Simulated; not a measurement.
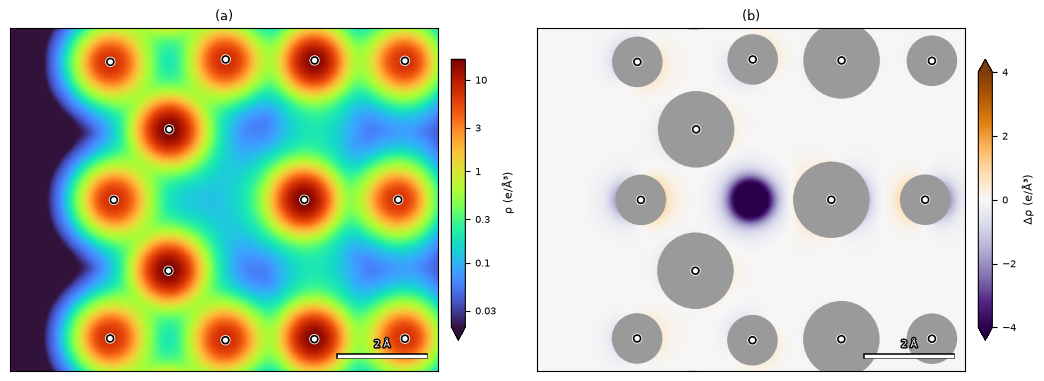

A point defect in SnO2, in a 36-site supercell (relaxed): (a) valence pseudo-density and (b) its difference from the perfect crystal, on a plane through the defect site (centre) and two of its neighbours; periodic copies of the defect may show near the edges. Circles mark nuclei; grey discs cover the cores in (b).

Host space group I4/m; k mesh 2×2×1, Gaussian smearing of 0.05 eV; spin-polarised. The host cell comes from a database of computed structures, not from a measurement. Periodic copies of the defect are only 7.8 Å apart, so its states may overlap. The defect started at one place with small seeded moments; other sites and spin states weren't tried.

Method: DFT PBE, scalar-relativistic, plane waves, PAW.

Question: Which defect is it: a tin vacancy, interstitial Li or an oxygen vacancy?

Answer: An oxygen vacancy: the site holds no atom, and the density that its bonds or shells gave is missing. Counted by group (filled d shells left out), the cell holds 6 valence electrons fewer than the perfect one, and no moment.

Timing: 3 timed runs behind this (inputs of 35 to 36 atoms) took 6.2 s to 2.4 min of wall time each, on 4 threads of Intel Xeon Platinum 8259CL (Skylake/Cascade Lake). The machines were shared with other jobs. The program was a development build.
